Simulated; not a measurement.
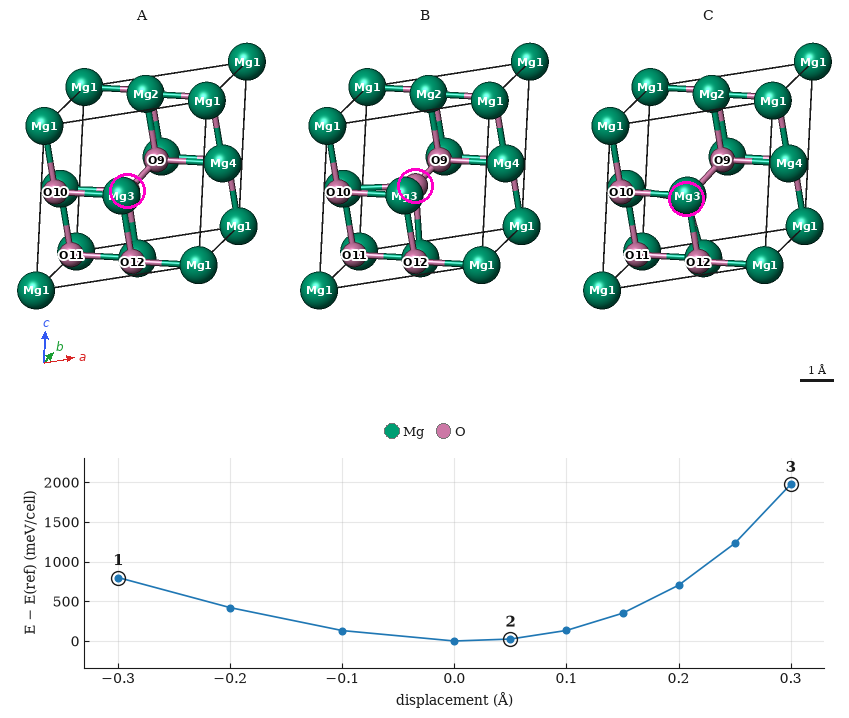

Crystalline MgO2 (R-3m): an O atom (one in each cell of 12 atoms) is moved towards the nearest copy of atom 9 (O) at 1.493 Å, all else fixed. The frames are shuffled; the numbered points of the plot belong to them. Style: ball-and-stick. Shown: the cell of the calculation, slightly off an axis. The ringed atoms are those of the scanned coordinate.

All numbers below come from an electronic-structure code, DFT r2SCAN, scalar-relativistic, plane waves, PAW. Set-up: plane-wave cutoff 500 eV; k-point mesh 6 × 6 × 6; occupations gaussian; smearing width 0.05 eV; no spin polarisation. Energies (free energies at the smearing named) are counted from the cell as listed in its source, which wasn't relaxed.

Which frame belongs to which numbered point?

Point 1 is frame C (the displacement −0.30 Å, 800 meV/cell); 2 is frame A (the displacement 0.05 Å, 25 meV/cell); 3 is frame B (the displacement 0.30 Å, 1974 meV/cell). Of the computed points the lowest is at the displacement 0.00 Å, 0 meV/cell. At the ends of the scan the energy is 800 meV/cell (−0.30 Å) and 1974 meV/cell (0.30 Å). A fit over the points gives a curvature at zero of about 26 eV/Å². The well is lopsided: at ±0.30 Å the energy is 2.5 times higher on the positive side. At the highest point the shortest interatomic distance is 1.19 Å, against 1.49 Å in the reference. The distortion takes the space group from R-3m to R3m.

Time and hardware: 10 of the runs behind this (r2SCAN single point; inputs of 12 atoms) took 8.6 to 52 s of wall time each (median 9.1 s), on 1 to 2 threads of Intel Xeon 6975P-C (Granite Rapids) or Intel Xeon at 2.5 GHz (Skylake/Cascade Lake). Launch command of the longest: `dft run input.yaml --threads 1 --pin off --max-ram 2560MiB --backend cpu --events-out ev --progress --plain --runs-dir out`. The hosts were shared, and the program was a development build.
